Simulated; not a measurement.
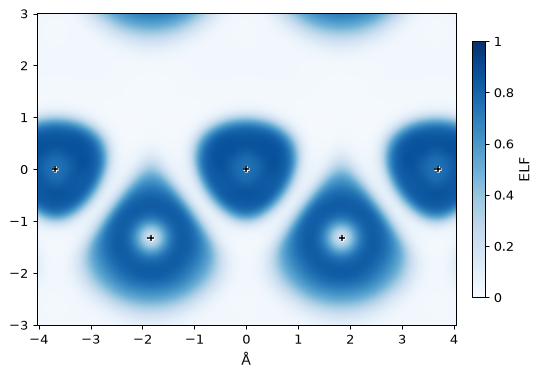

The electron localisation function on a plane through atoms (crosses mark nuclei in the plane).

The calculation used DFT, PBE, plane waves, PAW.

Candidates:
A. CuI, a = 7.33 Å, b = 7.19 Å, c = 4.32 Å, α = 90.00°, β = 90.00°, γ = 90.00°. Space group Cmcm; a cell that goes back to a database of computed crystals (as listed there, or changed since), not necessarily the ambient phase; started from the database structure prototype, which need not be the ambient phase; changed on purpose from its base cell (uniaxial x strain +4.6%); computed without spin polarisation.
B. CaO, a = 3.69 Å, b = 3.69 Å, c = 5.32 Å, α = 90.00°, β = 90.00°, γ = 90.00°. Space group I-4m2; started from the zincblende prototype, which need not be the ambient phase; changed on purpose from its base cell (uniaxial z strain +2.0%).

Which system is this?

Answer. Candidate B: CaO on the (100) plane of the conventional cell, which holds Ca and O. Ca–O (2.27 Å): the ELF peaks at about 0.80 in the valence shell of O, 0.6 Å from its nucleus, and drops to about 0.10 between the two atoms; an ionic contact with no shared pair.

Run times: of two timed runs behind this (PBE single point; inputs of 2 to 4 atoms), the shorter took 0.94 s of wall time and the longer 9.9 s, on 4 threads of Arm Neoverse N1 or Arm Neoverse V2. The hosts were shared, and the program was a development build.
